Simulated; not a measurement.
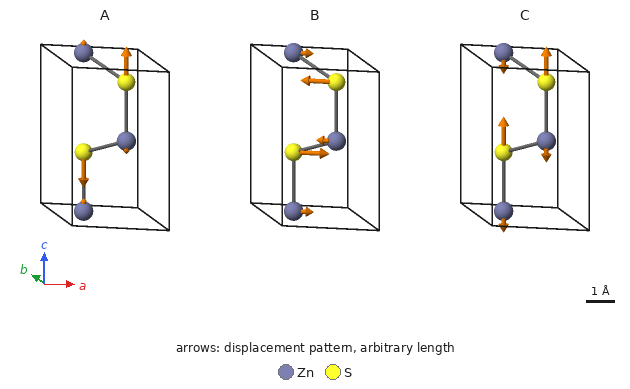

Modes of a crystal of ZnS relaxed at 11 GPa, space group P6₃mc (No. 186), at the zone centre (one member of each degenerate set). Displacements are drawn as orange arrows; their common scale and sign are arbitrary. The picture is a ball-and-stick view of the cell of the calculation, seen slightly off an axis.

These are results of DFT PBEsol, scalar-relativistic, plane waves, PAW, not measurements.

Frequencies are those without the non-analytic (LO–TO) term.

Q: Give the symmetry species and the selection rules of each.

A: A is B₁, silent by symmetry (neither infrared- nor Raman-active) (395 cm⁻¹). B is E₂, Raman-active by symmetry (347 cm⁻¹). C is A₁, infrared- and Raman-active by symmetry (338 cm⁻¹).
